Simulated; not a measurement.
# Energy of Ru along a strain of the cell

System: Ru (Cmcm, 2 atoms in the cell).
Method: DFT PBE, scalar-relativistic, plane waves, PAW, no spin polarisation.

The 7 runs differ only in the geometry, by a strain of the cell at fixed fractional positions. Against run 4, the strain is εxx = −0.93 η and εyy = η. The structure derives from an entry of the Crystallography Open Database.

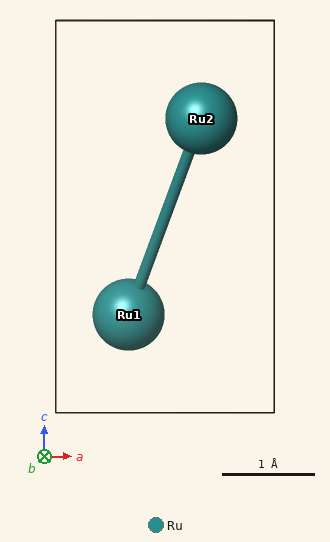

Figure 1. The structure of run 4 (ball-and-stick view of the cell of the calculation, along the b axis; atoms are numbered from 1 in the order of the input). An atom can appear more than once, as a periodic image.

## Input of run 4
```yaml
crystal:
  lattice:
    - [2.8072668093, 0.0, 0.0]
    - [-1.4036334046, 2.2554175499, 0.0]
    - [0.0, 0.0, 4.2819]
  atoms:
    - { symbol: Ru, position: [0.3333333333, 0.6666666667, 0.25] }
    - { symbol: Ru, position: [0.6666666667, 0.3333333333, 0.75] }
basis:
  ecutwfc: 420
kpoints:
  mp_grid: { grid: [24, 24, 12] }
hamiltonian:
  xc: pbe
scf:
  occupations: { method: gaussian, width: 0.15 }
output:
  forces: true
  stress: true
  eigenvalues: true
```

Command:
```bash
dft run input.yaml --threads 1 --pin off --max-ram 2560MiB --backend cpu --events-out ev --progress --plain --runs-dir out
```

Lattice vectors (Å) and fractional positions of run 4:
```
   2.807267    0.000000    0.000000
  -1.403633    2.255418    0.000000
   0.000000    0.000000    4.281900
Ru  0.333333  0.666667  0.250000
Ru  0.666667  0.333333  0.750000
```

Run 5 differs from it as follows:
```diff
-    - [2.8072668093, 0.0, 0.0]
-    - [-1.4036334046, 2.2554175499, 0.0]
+    - [2.6043318592, 0.0, 0.0]
+    - [-1.3021659296, 2.431164372, 0.0]
```

## Results, with one run withheld

```csv
run,strain parameter η (%),"free energy per atom, from the lowest run given (meV)",pressure (GPa)
1,−11.6883,536.33,28.17
2,−7.7922,331.07,18.93
3,−3.8961,134.54,11.28
4,0.0000,0.00,6.29
5,7.7922,?,?
6,15.5844,458.86,23.33
7,19.4805,872.73,39.41
```

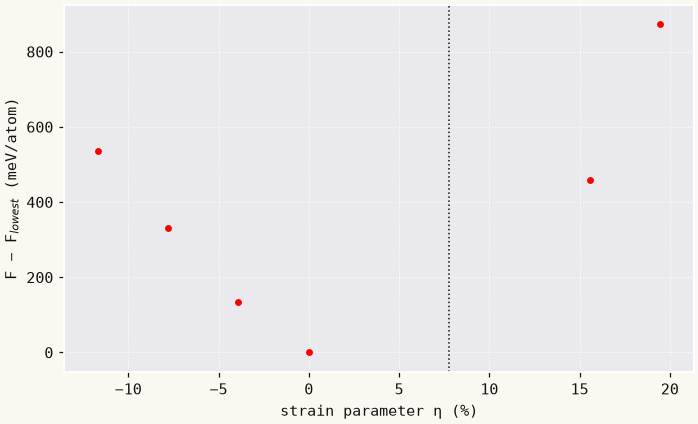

Figure 2. Free energy per atom of the runs given; the dotted line marks run 5.

Fit the runs given and predict run 5.

A cubic polynomial in the coordinate, fitted to the 6 runs given, misses them by at most 14.24 meV per atom. With x = η − 1.9481, it reads F = −22.935 − 12.038 x + 2.7988 x² + 0.046558 x³ (meV per atom). At run 5 it gives 11.60 meV per atom, and the run itself gives 4.57. The fit has its minimum at η = 3.9942 %.

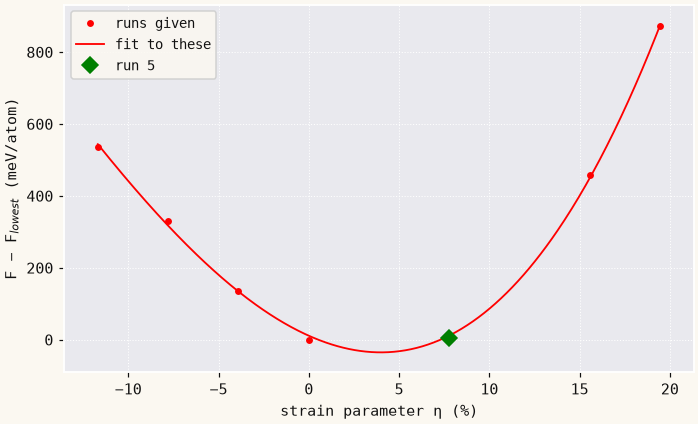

Figure 3. The fit and the withheld run.

## Output, shortened to warnings, some set-up lines, iterations and results (run 5)
```
Basis set: ecut = 420 eV, 547 PW (Γ), exchange–correlation on 36×40×60 points (8 copies of the dense FFT grid, shifted against one another)
Symmetry: 8 space group operations
k-points: 1099 of 6912
Initial density: superposition of atomic densities (neutral atoms: chi_scale 0, normalization atom), corrected by the library's trained network
[...]
SCF iter   1: F=—  HF=-11757.271684 eV  |F-HF|=—  |Δ(HF+E_count)|=         —  Δρ=6.58e-3  dr2=2.39e-3  ethr=1.77e-3  ⟨swp⟩=5.0  Hψ=85290  notcnv=0
SCF iter   2: F=—  HF=-11757.273983 eV  |F-HF|=—  |Δ(HF+E_count)|=   2.30e-3  Δρ=3.87e-3  dr2=8.53e-4  ethr=7.46e-6  ⟨swp⟩=2.0  Hψ=45970  notcnv=0
SCF iter   3: F=—  HF=-11757.275049 eV  |F-HF|=—  |Δ(HF+E_count)|=   1.07e-3  Δρ=2.80e-4  dr2=5.31e-6  ethr=2.67e-6  ⟨swp⟩=2.1  Hψ=29793  notcnv=0
SCF iter   4: F=—  HF=-11757.275016 eV  |F-HF|=—  |Δ(HF+E_count)|=   3.28e-5  Δρ=1.19e-4  dr2=7.82e-7  ethr=1.66e-8  ⟨swp⟩=2.0  Hψ=39598  notcnv=0
SCF iter   5: F=-11757.275017 eV  HF=-11757.275017 eV  |F-HF|=2.11e-9  |Δ(HF+E_count)|=   9.86e-7  Δρ=2.33e-5  dr2=4.09e-8  ethr=2.44e-9  ⟨swp⟩=2.1  Hψ=38473  notcnv=0
SCF iter   6: F=-11757.275017 eV  HF=-11757.275017 eV  |F-HF|=1.38e-10  |Δ(HF+E_count)|=   2.30e-8  Δρ=3.17e-6  dr2=1.10e-9  ethr=1.28e-10  ⟨swp⟩=2.4  Hψ=84923  notcnv=0
SCF 1 converged in 6 iterations: F = -11757.275017 eV  dr2 = 1.10e-9
SCF converged after 6 iterations
Free energy (F): -11757.275017 eV
Harris-Foulkes:  -11757.275017 eV  (|F-HF|=1.38e-10)
Internal energy: -11757.254738 eV  (E = F + TS)
E sigma→0 (E₀):  -11757.264877 eV
Entropy (-TS):   -0.020280 eV (-10.140 meV/atom)
Fermi energy:    23.587912 eV
--- Per-component energies (eV) ---
  E_band       = -104.714592
  E_kinetic    = 1029.314265
  E_local      = -2516.390323  (includes V_loc(G=0)·N_el)
  E_nonlocal   = 686.104906
  E_hartree    = 809.307489
  E_xc         = -381.537486
  E_vxc        = -479.058189  (∫ρ·V_xc dr)
  E_paw        = -6921.461421  (= ΣΔE_a)
  E_vpaw       = -443.298763  (= ΣTr[D̂ρ^β])
  E_aug_tail   = -0.000372  (compensation charges beyond the density's cutoff)
  E_ewald      = -4462.591795
  E_smearing   = -0.020280  (= −TS)
  E_closure    = -0.000000  (closes the sum)
  Σ components = -11757.275017   (vs F -11757.275017, Δ=0.00e0)
--- Forces (eV/Å), atoms counted from 1 ---
  atom   1  Ru     0.00000000     0.18729814     0.00000000
  atom   2  Ru     0.00000000    -0.18729814     0.00000000
  max |Σ_I F_I| component: 2.78e-17 eV/Å
--- Stress (GPa, compression-positive) ---
       24.208545       0.000000       0.000000
        0.000000      -8.876403       0.000000
        0.000000       0.000000       4.066252
  P = ⅓ Tr σ = 6.4661 GPa (64.661 kbar)
```

Time and hardware: 7 timed runs behind this (PBE single point; inputs of 2 atoms) took 19 to 25 s of wall time each (median 23 s), on one thread of Intel Xeon Platinum 8488C (Sapphire Rapids). The hosts were shared with other jobs. The program was a development build.
